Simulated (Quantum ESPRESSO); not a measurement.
## Band-structure run of CdAs₂ (part 2 of 2)

Continued. System: CdAs₂ (I4₁22, 6 atoms in the cell). Method: Kohn-Sham DFT of a periodic cell, PBEsol, GBRV 1.5 PBEsol, no spin polarisation (Quantum ESPRESSO 7.5); cutoff 612.26 eV, 7×7×7 k-mesh, fermi-dirac of 0.05 eV. The structure derives from a Materials Project entry.

Geometry of the input (Å; fractional positions):
```
-4.0191  4.0191  2.3628
4.0191  -4.0191  2.3628
4.0191  4.0191  -2.3628
Cd 0.0000  0.0000  0.0000
Cd 0.7500  0.2500  0.5000
As 0.4367  0.6250  0.3117
As 0.8750  0.6867  0.3117
As 0.3133  0.1250  0.6883
As 0.3750  0.5633  0.6883
```

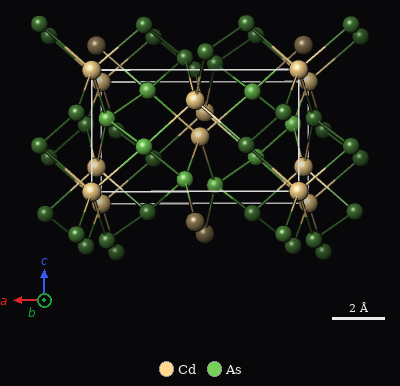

*The structure as given in the input (ball-and-stick view of the cell 2 times as large as that of the calculation, set on its symmetry axes, seen at an oblique angle; neighbours outside the cell are drawn fainter). An atom can appear more than once, as a periodic image.*

## The program's output, continued
```
    -7.0565  -4.9243  -4.0101  -2.6014  -2.3395  -2.2404  -2.1629  -2.1525
    -2.0956  -2.0455  -2.0197  -1.9361  -1.8544  -0.8337   1.0283   2.0302
     2.8673   3.3255   3.8621   4.1538   5.0472   5.7081   7.3031   8.4008
     9.3576   9.8804  10.0416  10.8116  11.0918  11.2854  11.4186

          k = 0.1505 0.0752 0.1280 (  5261 PWs)   bands (ev):

    -6.9848  -4.9934  -4.0981  -2.6676  -2.3294  -2.2281  -2.1617  -2.1471
    -2.1261  -2.0645  -2.0182  -1.9283  -1.8550  -0.8276   1.1856   1.9886
     3.0601   3.5084   3.9087   4.2008   5.1271   5.4398   7.4357   8.6060
     9.0839   9.5211   9.8719  10.6235  11.0693  11.3849  11.7120

          k = 0.2257 0.1505 0.1280 (  5267 PWs)   bands (ev):

    -6.8823  -5.1183  -4.1665  -2.7545  -2.3089  -2.2278  -2.1748  -2.1490
    -2.1308  -2.0864  -2.0101  -1.9400  -1.8462  -0.8160   1.3635   1.9336
     3.3713   3.5241   4.1239   4.4429   4.9834   5.3377   7.4931   8.4437
     8.6941   9.2783   9.7459  10.6825  11.0222  11.2884  11.9897

          k = 0.3010 0.2257 0.1280 (  5242 PWs)   bands (ev):

    -6.8302  -5.1883  -4.1838  -2.7948  -2.2905  -2.2434  -2.1698  -2.1682
    -2.1204  -2.0936  -2.0045  -1.9484  -1.8428  -0.8087   1.4329   1.9080
     3.3792   3.8179   4.0972   4.4635   5.0015   5.3435   7.5958   7.9616
     8.6859   9.1595   9.6479  10.9069  11.2218  11.2646  12.1379

          k = 0.1505-0.0000 0.2560 (  5255 PWs)   bands (ev):

    -6.7562  -5.4075  -3.7204  -2.7128  -2.3088  -2.1771  -2.1589  -2.1214
    -2.0913  -2.0694  -2.0112  -1.8231  -1.8152  -1.2880   1.1776   1.9274
     2.4737   3.0830   3.7836   4.1291   5.3358   5.8877   8.3756   8.4901
     8.9660   9.5336  10.0371  10.7951  10.9999  11.4394  11.9567

          k = 0.2257 0.0752 0.2560 (  5257 PWs)   bands (ev):

    -6.6750  -5.4598  -3.8004  -2.8376  -2.2832  -2.1890  -2.1557  -2.1241
    -2.1033  -2.0757  -2.0115  -1.8951  -1.8177  -1.1577   1.0778   2.1189
     2.5879   3.3593   4.0165   4.2235   5.2697   5.5984   8.0802   8.2961
     8.6108   9.7355  10.0760  10.4279  10.9776  11.3470  12.0111

          k = 0.3010 0.1505 0.2560 (  5252 PWs)   bands (ev):

    -6.6001  -5.5146  -3.8574  -2.9307  -2.2582  -2.2074  -2.1549  -2.1252
    -2.1105  -2.0851  -2.0090  -1.9429  -1.8155  -1.0713   1.0523   2.1943
     2.7013   3.5713   4.1102   4.4956   5.1485   5.4372   7.5343   8.4335
     8.5660   9.2944  10.0015  10.6388  11.0027  11.3586  12.0553

          k = 0.0752-0.0752 0.2560 (  5252 PWs)   bands (ev):

    -6.7890  -5.3887  -3.6819  -2.6507  -2.3237  -2.1746  -2.1572  -2.1226
    -2.0820  -2.0698  -2.0097  -1.8211  -1.7735  -1.3616   1.3102   1.7562
     2.4190   2.8550   3.8155   4.1945   5.2439   5.9564   8.4256   8.8846
     9.1796   9.7082   9.8107  10.3709  10.9095  11.5314  11.7870

          k = 0.2257-0.0000 0.3839 (  5251 PWs)   bands (ev):

    -6.3421  -5.8582  -3.4505  -3.0251  -2.2194  -2.1957  -2.1629  -2.1060
    -2.0756  -2.0616  -2.0057  -1.9258  -1.6656  -1.5043   0.9555   1.7974
     2.6233   3.6256   3.7475   4.1967   5.1216   5.4502   8.0386   8.3163
     9.0748   9.7244  10.0573  10.5876  11.3234  11.6030  12.5979

          k = 0.3010 0.0752 0.3839 (  5232 PWs)   bands (ev):

    -6.2788  -5.9053  -3.4450  -3.1186  -2.2212  -2.1817  -2.1555  -2.1260
    -2.0829  -2.0604  -2.0061  -1.9521  -1.7475  -1.3679   0.9078   1.9385
     2.6966   3.4898   3.9093   4.3853   5.0121   5.4073   7.7655   8.5225
     8.7556   9.5198  10.2157  10.4760  11.2182  11.8057  12.7361

          k = 0.3762 0.1505 0.3839 (  5230 PWs)   bands (ev):

    -6.2448  -5.9319  -3.4354  -3.1630  -2.2241  -2.1698  -2.1545  -2.1417
    -2.0873  -2.0583  -2.0106  -1.9706  -1.7715  -1.3118   0.9237   1.9911
     2.9176   3.1401   3.9486   4.3013   5.2956   5.4662   7.5531   8.3143
     9.0073   9.3300  10.2076  10.5287  11.0943  11.9710  12.6868

          k = 0.0752-0.1505 0.3839 (  5249 PWs)   bands (ev):

    -6.3853  -5.8274  -3.4456  -2.9434  -2.2389  -2.1868  -2.1630  -2.1109
    -2.0707  -2.0616  -2.0077  -1.9241  -1.6271  -1.5752   1.1361   1.6930
     2.4344   3.3182   3.7833   4.1937   5.2763   5.5954   8.2277   8.4477
     9.2022   9.7495   9.9394  10.3823  11.2439  11.7140  12.4492

          k = 0.1505 0.1505 0.2560 (  5260 PWs)   bands (ev):

    -6.7079  -5.4451  -3.7605  -2.7878  -2.2938  -2.1800  -2.1557  -2.1153
    -2.1018  -2.0786  -2.0122  -1.9033  -1.7872  -1.2079   1.3381   1.7321
     2.5370   3.3375   4.0022   4.1618   5.2031   5.6382   8.0872   8.5331
     9.2090   9.7397   9.8121  10.4249  10.5411  11.2353  12.2597

          k = 0.2257 0.2257 0.2560 (  5246 PWs)   bands (ev):

    -6.6332  -5.5032  -3.8161  -2.8867  -2.2621  -2.1992  -2.1638  -2.1233
    -2.1031  -2.0845  -2.0073  -1.9549  -1.7886  -1.1121   1.3555   1.7976
     2.5907   3.6129   4.0003   4.4650   5.1640   5.4109   7.5350   8.6615
     9.2157   9.2984   9.6661  10.2945  10.9054  11.4065  12.2854

          k =-0.0000-0.0000 0.2560 (  5269 PWs)   bands (ev):

    -6.8218  -5.3680  -3.6439  -2.5773  -2.3437  -2.1729  -2.1605  -2.1287
    -2.0719  -2.0669  -2.0055  -1.7956  -1.7290  -1.4608   1.2944   1.9241
     2.2473   2.5388   3.7572   4.4211   5.1417   6.0071   8.7548   8.9444
     9.3552   9.7475   9.8829  10.3126  10.3293  11.5024  12.5411

          k = 0.2257 0.1505 0.3839 (  5247 PWs)   bands (ev):

    -6.3203  -5.8777  -3.4413  -3.0605  -2.2113  -2.1701  -2.1441  -2.1124
    -2.0775  -2.0638  -2.0249  -1.9752  -1.6776  -1.4968   1.2083   1.8144
     2.4572   3.2739   3.9683   4.2813   5.1085   5.5044   7.9885   8.5166
     9.1713   9.3792   9.7119  10.5726  11.2151  11.6890  12.7675

          k = 0.3010 0.2257 0.3839 (  5245 PWs)   bands (ev):

    -6.2859  -5.9052  -3.4328  -3.1122  -2.1963  -2.1592  -2.1298  -2.1284
    -2.0918  -2.0636  -2.0302  -2.0069  -1.7044  -1.4473   1.2781   1.8982
     2.4809   3.1435   3.9256   4.2394   5.3236   5.5517   7.8207   8.3915
     8.8633   9.4774   9.8858  10.5709  11.1037  11.7660  12.8234

          k =-0.0000-0.0752 0.3839 (  5243 PWs)   bands (ev):

    -6.4299  -5.7939  -3.4404  -2.8268  -2.2868  -2.1893  -2.1773  -2.1297
    -2.0686  -2.0621  -1.9915  -1.9054  -1.7229  -1.4793   1.1417   1.7494
     2.3182   3.0454   3.4005   4.5974   5.3845   5.7881   8.0488   8.8100
     9.3168   9.8270  10.1516  10.3010  10.7722  11.9726  12.4559

          k =-0.0000-0.1505 0.5119 (  5241 PWs)   bands (ev):

    -6.2166  -5.9496  -3.4350  -3.1946  -2.2433  -2.1871  -2.1661  -2.1462
    -2.0815  -2.0541  -1.9906  -1.9477  -1.8308  -1.2130   0.7548   2.1330
     2.6594   3.5335   3.9836   4.4870   5.0695   5.3858   7.5936   8.3126
     8.8434   9.6460  10.1522  10.2780  11.3142  11.7185  12.8756

          k = 0.0752-0.0752 0.5119 (  5243 PWs)   bands (ev):

    -6.1810  -5.9769  -3.4202  -3.2361  -2.2566  -2.1854  -2.1759  -2.1550
    -2.0798  -2.0500  -1.9813  -1.9563  -1.8612  -1.1475   0.7179   2.2336
     2.9088   3.0533   3.9356   4.6433   5.3739   5.4280   7.1767   8.4411
     9.1927   9.3025   9.9923  10.4895  11.1180  11.7298  12.8371

          k =-0.0000 0.3010-0.2560 (  5246 PWs)   bands (ev):

    -6.5936  -5.5024  -3.8843  -2.9446  -2.2618  -2.2071  -2.1484  -2.1365
    -2.1096  -2.0758  -2.0120  -1.8856  -1.8749  -1.0626   0.8809   2.4271
     2.7574   3.5640   4.2474   4.3605   5.2036   5.4034   7.6761   8.1291
     8.3681   9.8374   9.9489  10.4761  10.8244  11.3525  12.0426

          k =-0.4514-0.1505-0.2560 (  5247 PWs)   bands (ev):

    -6.5180  -5.5493  -3.9450  -3.0280  -2.2447  -2.2191  -2.1420  -2.1373
    -2.1178  -2.0825  -2.0154  -1.9232  -1.8714  -0.9947   0.7916   2.4601
     3.0963   3.7966   4.1684   4.6577   5.0865   5.3218   7.1899   8.2049
     8.3520   9.3294  10.1112  10.5210  10.8862  11.2327  12.1099

          k = 0.0000 0.2257-0.1280 (  5269 PWs)   bands (ev):

    -6.9124  -5.0385  -4.2074  -2.7358  -2.3249  -2.2184  -2.1602  -2.1447
    -2.1375  -2.0630  -2.0222  -1.9194  -1.8584  -0.8510   1.2540   2.0954
     3.1260   3.6478   4.0020   4.4368   4.9559   5.5108   7.5671   8.5073
     8.8837   9.2948   9.6043  10.4429  10.6886  11.5252  11.8767

          k = 0.0752 0.3010-0.1280 (  5260 PWs)   bands (ev):

    -6.8086  -5.1350  -4.3022  -2.8231  -2.3221  -2.2070  -2.1630  -2.1440
    -2.1319  -2.0813  -2.0199  -1.9188  -1.8549  -0.8709   1.2942   2.1914
     3.3294   3.7194   4.4166   4.6046   4.8144   5.5162   7.5995   8.2074
     8.5752   8.9521   9.4772  10.3850  10.7960  11.2792  11.9590

          k =-0.3762-0.1505-0.1280 (  5244 PWs)   bands (ev):

    -6.7556  -5.1949  -4.3294  -2.8629  -2.3215  -2.2021  -2.1570  -2.1506
    -2.1269  -2.0933  -2.0173  -1.9220  -1.8517  -0.8755   1.2910   2.2302
     3.4463   3.8505   4.3860   4.6853   4.9508   5.4806   7.5375   8.0483
     8.4767   8.7586   9.3392  10.3375  11.3172  11.3603  11.8659

          k =-0.0000 0.1505-0.0000 (  5288 PWs)   bands (ev):

    -7.0849  -4.5379  -4.5115  -2.6434  -2.3067  -2.2407  -2.2164  -2.1614
    -2.1239  -2.0490  -2.0275  -1.9460  -1.8979  -0.6344   1.1007   2.0965
     3.3642   3.7334   4.1724   4.2385   4.7226   5.3726   6.5514   8.7643
     9.4070   9.6146  10.0866  10.3397  10.8732  10.9832  11.7558

          k = 0.0752 0.2257-0.0000 (  5265 PWs)   bands (ev):

    -6.9845  -4.7819  -4.4777  -2.7095  -2.3275  -2.2304  -2.1824  -2.1579
    -2.1417  -2.0716  -2.0210  -1.9411  -1.8725  -0.7135   1.3295   2.2263
     3.2517   3.8486   4.2555   4.4952   4.7039   5.3695   6.9913   8.4414
     8.8311   9.7055   9.9275  10.3758  10.6446  10.9703  11.7220

          k = 0.1505 0.3010-0.0000 (  5254 PWs)   bands (ev):

    -6.8902  -4.9887  -4.4387  -2.7677  -2.3396  -2.2159  -2.1838  -2.1547
    -2.1316  -2.0951  -2.0123  -1.9422  -1.8602  -0.7611   1.4767   2.3280
     3.2165   3.9335   4.1114   4.7877   5.0033   5.3396   7.4453   7.9867
     8.2002   9.4600   9.7460  10.3217  10.8445  11.5521  11.7823

          k =-0.0000-0.0000 0.5119 (  5254 PWs)   bands (ev):

    -6.1407  -6.0086  -3.3965  -3.2832  -2.2730  -2.1968  -2.1800  -2.1606
    -2.0779  -2.0454  -1.9554  -1.9537  -1.9121  -1.0764   0.6539   2.6504
     2.7270   2.8886   3.5879   5.3676   5.3711   5.4401   6.6659   8.7291
     9.2565   9.4219   9.6473  10.6781  10.8064  11.7331  12.6012

          k =-0.0000-0.0752 0.6399 (  5262 PWs)   bands (ev):

    -6.4411  -5.5898  -4.0096  -3.1055  -2.2331  -2.2207  -2.1562  -2.1381
    -2.1114  -2.0739  -2.0312  -1.9157  -1.9070  -0.9380   0.6491   2.7012
     3.3091   3.8944   4.4232   4.6685   5.1549   5.1980   6.7064   8.1169
     8.5942   9.2095   9.7141  10.4760  10.8890  11.3328  12.2801

          k =-0.0000 0.3762-0.1280 (  5249 PWs)   bands (ev):

    -6.7021  -5.1892  -4.4386  -2.9098  -2.3322  -2.1847  -2.1491  -2.1417
    -2.1299  -2.0810  -2.0365  -1.8938  -1.8618  -0.9283   1.2016   2.4657
     3.4039   4.0427   4.5424   4.7485   5.0135   5.5803   7.7054   7.7772
     8.0786   8.7538   9.4471   9.8925  11.0686  11.1339  11.7232

          k =-0.4514-0.0752-0.1280 (  5245 PWs)   bands (ev):

    -6.6475  -5.2309  -4.4847  -2.9491  -2.3356  -2.1761  -2.1445  -2.1413
    -2.1199  -2.0903  -2.0437  -1.8871  -1.8601  -0.9491   1.1489   2.5968
     3.4629   4.1494   4.5620   4.9129   5.1845   5.5271   7.5326   7.7018
     7.9838   8.5137   9.5414   9.6487  10.8796  11.5142  11.8810

          k = 0.0000 0.3010-0.0000 (  5246 PWs)   bands (ev):

    -6.8819  -4.7578  -4.7144  -2.7831  -2.3559  -2.1908  -2.1687  -2.1531
    -2.1406  -2.0692  -2.0304  -1.9179  -1.8606  -0.8281   1.5959   2.2215
     3.0564   4.0884   4.5335   4.5853   4.8742   5.6804   7.1620   8.2285
     8.6599   8.8714   9.7924  10.0890  10.2851  11.1628  11.7941

          k = 0.0752 0.3762-0.0000 (  5237 PWs)   bands (ev):

    -6.7850  -4.9461  -4.6971  -2.8448  -2.3694  -2.1697  -2.1669  -2.1406
    -2.1301  -2.0884  -2.0316  -1.9003  -1.8524  -0.9035   1.7677   2.2065
     2.9722   4.2509   4.4651   5.1330   5.2552   5.6154   7.3324   7.9706
     8.0909   8.7606   9.2619   9.7036  10.4133  11.6877  11.7809

          k =-0.0000-0.0000 0.7679 (  5230 PWs)   bands (ev):

    -6.5918  -5.2630  -4.5410  -2.9880  -2.3393  -2.1609  -2.1530  -2.1411
    -2.1000  -2.0781  -2.0744  -1.8749  -1.8590  -0.9775   1.0803   2.8299
     3.3594   4.3656   4.6487   5.0418   5.3705   5.4607   7.2949   7.7623
     7.7626   8.3473   9.2987  10.0818  10.1398  11.7224  12.1151

          k =-0.0000 0.4514-0.0000 (  5228 PWs)   bands (ev):

    -6.6847  -4.9139  -4.9043  -2.9081  -2.3806  -2.1566  -2.1560  -2.1350
    -2.1103  -2.0842  -2.0576  -1.8591  -1.8474  -1.0053   1.9899   2.0822
     2.8580   4.5012   5.0638   5.1023   5.5985   5.9224   7.0670   7.7549
     7.8267   8.5121   8.9462   9.4021   9.7169  11.9674  12.2514

     the Fermi energy is     6.1691 ev

!    total energy              =    -388.91623381 Ry
     estimated scf accuracy    <          3.5E-10 Ry
     smearing contrib. (-TS)   =      -0.00004278 Ry
     internal energy E=F+TS    =    -388.91619104 Ry

     The total energy is F=E-TS. E is the sum of the following terms:
     one-electron contribution =     -79.73185367 Ry
     hartree contribution      =      70.30251335 Ry
     xc contribution           =    -203.06586433 Ry
     ewald contribution        =    -176.42098639 Ry

     convergence has been achieved in   9 iterations

     negative rho (up, down):  4.514E-02 0.000E+00

     Forces acting on atoms (cartesian axes, Ry/au):

     atom    1 type  1   force =     0.00000000    0.00000000    0.00000000
     atom    2 type  1   force =     0.00000000   -0.00000000    0.00000000
     atom    3 type  2   force =     0.00000000   -0.00622019    0.00000000
     atom    4 type  2   force =    -0.00622019   -0.00000000   -0.00000000
     atom    5 type  2   force =    -0.00000000    0.00622019   -0.00000000
     atom    6 type  2   force =     0.00622019    0.00000000    0.00000000

     Total force =     0.012440     Total SCF correction =     0.000014

     Computing stress (Cartesian axis) and pressure

     negative rho (up, down):  4.514E-02 0.000E+00
          total   stress  (Ry/bohr**3)                   (kbar)     P=       -8.77
  -0.00004479   0.00000000   0.00000000           -6.59        0.00        0.00
   0.00000000  -0.00004479   0.00000000            0.00       -6.59        0.00
   0.00000000   0.00000000  -0.00008932            0.00        0.00      -13.14

=------------------------------------------------------------------------------=
   JOB DONE.
=------------------------------------------------------------------------------=
```

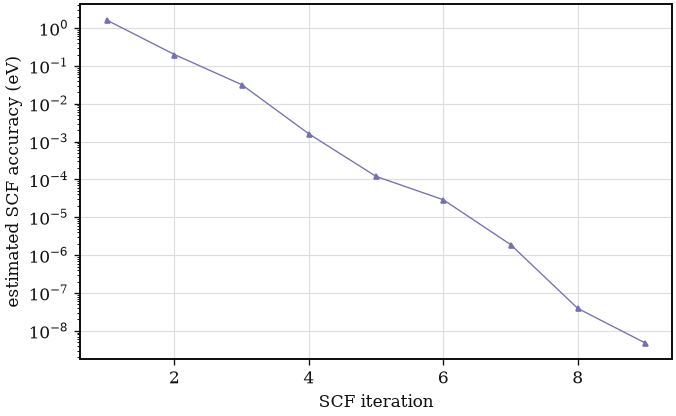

*Convergence of the self-consistent field: estimated SCF accuracy against the iteration.*

The field takes 9 iterations in all.

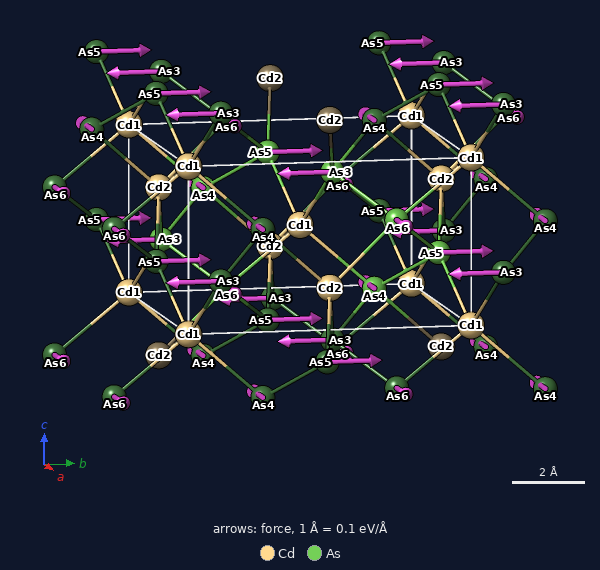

*Forces on the atoms as pink arrows (ball-and-stick view of the cell 2 times as large as that of the calculation, set on its symmetry axes, seen slightly off an axis; neighbours outside the cell are drawn fainter; atoms are numbered from 1 in the order of the input).*

The largest act on all 4 As atoms (0.16 eV/Å). The geometry is not a stationary point of this energy.

Time and hardware: a run of the PBEsol band structure behind this (6 atoms in its input) took 7 min of wall time on 2 MPI ranks of Intel Xeon Platinum 8375C (Ice Lake). The host was shared, so the time is rough.
